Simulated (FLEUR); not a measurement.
**A series of single points on CeH2**

System: CeH2 (Fm-3m, 3 atoms in the cell).
Method: Kohn-Sham DFT of a periodic cell, PBE, all-electron, spin-polarised (FLEUR MaX-R8.1 (later development tree)).

The 7 runs differ only in the geometry, by an even scaling of the cell at fixed fractional positions. The structure derives from an entry of the Crystallography Open Database.

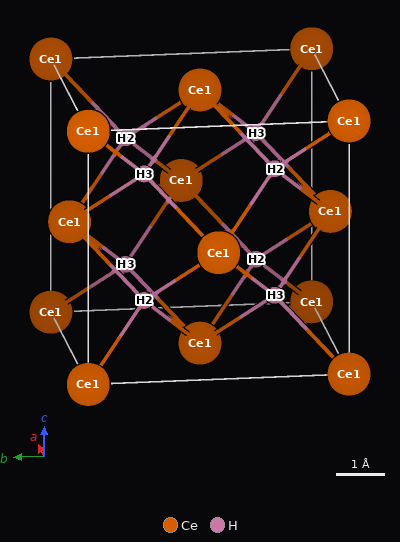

Figure 1. The structure of run 4 (ball-and-stick view of the cell 4 times as large as that of the calculation, set on its symmetry axes, seen at an oblique angle; atoms are numbered from 1 in the order of the input).

**Input of run 4**
```
<?xml version="1.0" encoding="UTF-8" standalone="no"?>
<fleurInput fleurInputVersion="0.39">
   <comment>
      CeH2                                                                                                
   </comment>
   <calculationSetup>
      <cutoffs Kmax="4.1" Gmax="15.3" GmaxXC="15.3" numbands="0"/>
      <scfLoop itmax="60" minDistance="0.00001" maxIterBroyd="15" imix="Anderson" alpha="0.05" precondParam="0.0" spinf="2.0" sdNocoIR="T"/>
      <coreElectrons ctail="T" frcor="F" kcrel="0" coretail_lmax="0"/>
      <xcFunctional name="pbe" relativisticCorrections="F"/>
      <magnetism jspins="2"/>
      <soc l_soc="F" theta="0.0" phi="0.0" spav="F"/>
      <expertModes spex="0" secvar="F"/>
      <geometryOptimization l_f="T" forcealpha="1.0" forcemix="BFGS" epsdisp="0.0005" epsforce="0.0002"/>
      <ldaU l_linMix="F" mixParam="0.05" spinf="1.0"/>
   </calculationSetup>
   <cell>
      <bzIntegration valenceElectrons="14.0" mode="hist" fermiSmearingEnergy="0.00183747">
         <kPointListSelection listName="default-1"/>
         <!-- k-points included here -->
         <xi:include xmlns:xi="http://www.w3.org/2001/XInclude" href="kpts.xml"> </xi:include>
      </bzIntegration>
      <!-- symmetry operations included here -->
      <xi:include xmlns:xi="http://www.w3.org/2001/XInclude" href="sym.xml"> </xi:include>
      <bulkLattice scale="1.0">
         <bravaisMatrix>
            <row-1>    0.0000000000000000     5.2817845182569991     5.2817845182569991</row-1>
            <row-2>    5.2817845182569991     0.0000000000000000     5.2817845182569991</row-2>
            <row-3>    5.2817845182569991     5.2817845182569991     0.0000000000000000</row-3>
         </bravaisMatrix>
      </bulkLattice>
   </cell>
   <atomSpecies>
      <species name="Cerium (Ce1.000" element="Ce" atomicNumber="58">
         <mtSphere radius="2.66" gridPoints="879" logIncrement="0.015"/>
         <atomicCutoffs lmax="11" lnonsphr="8"/>
         <electronConfig flipSpins="F">
            <coreConfig>(1s1/2) (2s1/2) (2p1/2) (2p3/2) (3s1/2) (3p1/2) (3p3/2) (4s1/2) (3d3/2) (3d5/2) (4p1/2) (4p3/2) (4d3/2) (4d5/2)</coreConfig>
            <valenceConfig>(5s1/2) (5p1/2) (5p3/2) (6s1/2) (5d3/2) (5d5/2) (4f5/2) (4f7/2)</valenceConfig>
            <stateOccupation state="(5d3/2)" spinUp="0.2" spinDown="0.2"/>
            <stateOccupation state="(5d5/2)" spinUp="0.3" spinDown="0.3"/>
            <stateOccupation state="(4f5/2)" spinUp="0.4285714285714" spinDown="0.0"/>
            <stateOccupation state="(4f7/2)" spinUp="0.5714285714286" spinDown="0.0"/>
         </electronConfig>
         <energyParameters s="6" p="5" d="5" f="4"/>
         <lo type="SCLO" l="0" n="5" eDeriv="0"/>
         <lo type="HELO" l="1" n="6" eDeriv="0"/>
         <lo type="HELO" l="1" n="6" eDeriv="1"/>
         <lo type="SCLO" l="2" n="5" eDeriv="2"/>
         <lo type="SCLO" l="3" n="4" eDeriv="2"/>
      </species>
      <species name="Hydrogen (H)" element="H" atomicNumber="1">
         <mtSphere radius="1.37" gridPoints="467" logIncrement="0.018"/>
         <atomicCutoffs lmax="8" lnonsphr="6"/>
         <electronConfig flipSpins="F">
            <coreConfig></coreConfig>
            <valenceConfig>(1s1/2)</valenceConfig>
            <stateOccupation state="(1s1/2)" spinUp="0.500000" spinDown="0.500000"/>
         </electronConfig>
         <energyParameters s="1" p="2" d="3" f="4"/>
         <lo type="SCLO" l="0" n="1" eDeriv="2"/>
         <lo type="SCLO" l="1" n="2" eDeriv="2"/>
      </species>
   </atomSpecies>
   <atomGroups>
      <atomGroup species="Cerium (Ce1.000">
         <relPos label="                   1">.0000000000 .0000000000 .0000000000</relPos>
         <force calculate="T" relaxXYZ="TTT"/>
      </atomGroup>
      <atomGroup species="Hydrogen (H)">
         <relPos label="                   2">-1.000/4.000 -1.000/4.000 -1.000/4.000</relPos>
         <relPos label="                   3">1.000/4.000 1.000/4.000 1.000/4.000</relPos>
         <force calculate="T" relaxXYZ="TTT"/>
      </atomGroup>
   </atomGroups>
   <output dos="F" band="F" slice="F">
      <checks vchk="F" cdinf="F"/>
      <bandDOS minEnergy="-.5*Htr" maxEnergy="0.5*Htr" sigma="0.015" storeEVData="T"/>
      <vacuumDOS vacdos="F" integ="F" star="F" nstars="0" locx1="0.0" locy1="0.0" locx2="0.0" locy2="0.0" nstm="0" tworkf="0.0"/>
      <unfoldingBand unfoldBand="F" supercellX="1" supercellY="1" supercellZ="1"/>
      <plotting iplot="0" polar="F">
         <plot TwoD="T" vec1="  1.0  0.0  0.0" vec2="  0.0  1.0  0.0" vec3="  0.0  0.0  1.0" zero="  0.0  0.0  0.0" file="plot"/>
      </plotting>
      <chargeDensitySlicing numkpt="0" minEigenval="0.0" maxEigenval="0.0" nnne="0" pallst="F"/>
      <specialOutput eonly="F"/>
      <moessbauerParams electricFieldGradient="T" isomerShift="T" coreHyperfine="T" valenceHyperfine="T"/>
      <magneticCircularDichroism mcd="F" energyLo="-10.0" energyUp="0.0"/>
   </output>
  <!-- We include the file relax.xml here to enable relaxations (see documentation) -->
  <xi:include xmlns:xi="http://www.w3.org/2001/XInclude" href="relax.xml"> <xi:fallback/> </xi:include>
</fleurInput>
```

Command:
```bash
inpgen -f crystal.txt -profile fastHighL; fleur_MPI
```

Lattice vectors (Å) and fractional positions of run 4:
```
   0.000000    2.795000    2.795000
   2.795000    0.000000    2.795000
   2.795000    2.795000    0.000000
Ce  0.000000  0.000000  0.000000
H   0.750000  0.750000  0.750000
H   0.250000  0.250000  0.250000
```

Run 3 has the same physical settings and fractional positions; its lattice vectors (Å) are:
```
   0.000000    2.776241    2.776241
   2.776241    0.000000    2.776241
   2.776241    2.776241    0.000000
```

**Results, with one run withheld**

| run | volume per atom (Å³) | free energy per atom, from the lowest run given (meV) |
| --- | --- | --- |
| 1 | 13.683 | 0.00 |
| 2 | 13.974 | 1.40 |
| 3 | 14.265 | ? |
| 4 | 14.556 | 10.06 |
| 5 | 14.848 | 16.87 |
| 6 | 15.139 | 25.13 |
| 7 | 15.430 | 34.72 |

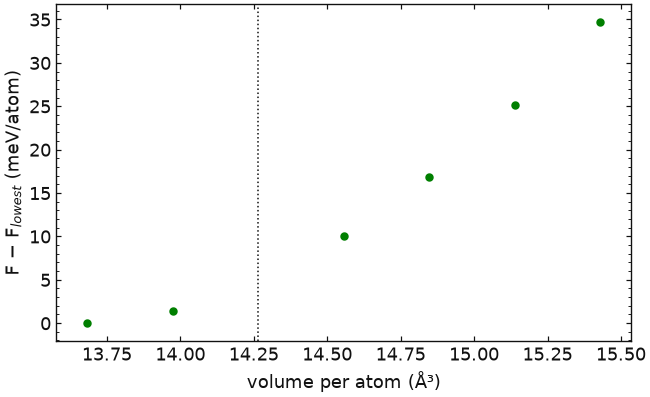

Figure 2. Free energy per atom of the runs given; the dotted line marks run 3.

What should run 3 give?

A cubic polynomial in V^(−2/3) (the Birch–Murnaghan form), fitted to the 6 runs given, misses them by at most 0.02 meV per atom. With x = V^(−2/3) − 0.16753 Å⁻², it reads F = 10.614 − 2777.3 x + 1.8101e+05 x² + 9449.7 x³ (meV per atom). At run 3 it gives 4.83 meV per atom, and the run itself gives 4.81. The fit has no minimum inside this range.

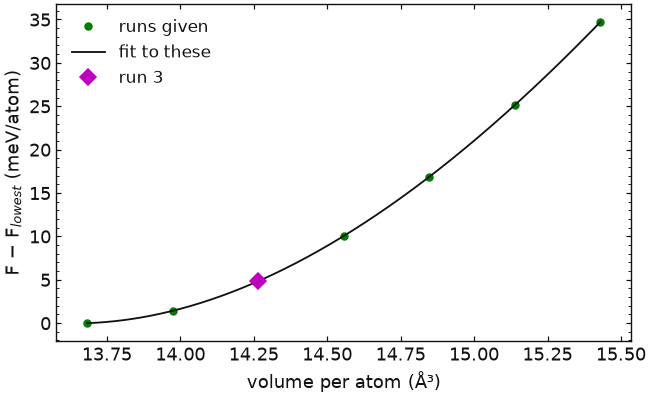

Figure 3. The fit and the withheld run.

**End of the output (run 3)**
```
[...]

 Iteration:    20   Distance:       0.00068942 me/bohr^3
Nuclear radius smaller than smallest radial mesh point for atom type 2 -- skipping its core isomer shift
Nuclear radius smaller than smallest radial mesh point for atom type 2 -- skipping its isomer shift

 Iteration:    21   Distance:       0.00014439 me/bohr^3
Nuclear radius smaller than smallest radial mesh point for atom type 2 -- skipping its core isomer shift
Nuclear radius smaller than smallest radial mesh point for atom type 2 -- skipping its isomer shift

 Iteration:    22   Distance:       0.00118105 me/bohr^3
Nuclear radius smaller than smallest radial mesh point for atom type 2 -- skipping its core isomer shift
Nuclear radius smaller than smallest radial mesh point for atom type 2 -- skipping its isomer shift

 Iteration:    23   Distance:       0.00049087 me/bohr^3
Nuclear radius smaller than smallest radial mesh point for atom type 2 -- skipping its core isomer shift
Nuclear radius smaller than smallest radial mesh point for atom type 2 -- skipping its isomer shift

 Iteration:    24   Distance:       0.00013097 me/bohr^3
Nuclear radius smaller than smallest radial mesh point for atom type 2 -- skipping its core isomer shift
Nuclear radius smaller than smallest radial mesh point for atom type 2 -- skipping its isomer shift

 Iteration:    25   Distance:       0.00005618 me/bohr^3
Nuclear radius smaller than smallest radial mesh point for atom type 2 -- skipping its core isomer shift
Nuclear radius smaller than smallest radial mesh point for atom type 2 -- skipping its isomer shift

 Iteration:    26   Distance:       0.00005078 me/bohr^3
Nuclear radius smaller than smallest radial mesh point for atom type 2 -- skipping its core isomer shift
Nuclear radius smaller than smallest radial mesh point for atom type 2 -- skipping its isomer shift

 Iteration:    27   Distance:       0.00000500 me/bohr^3

 ********************************************************************
 Run finished successfully
 Stop message:
   all done
 ********************************************************************
```

Wall times with 3 atoms in the input: PBE equation of state (6 runs), 73 to 87 s each; PBE single point, 2.2 min. They ran on one thread of Arm Neoverse V2. The times give a sense of scale, and aren't a controlled comparison. The hosts were shared with other jobs.
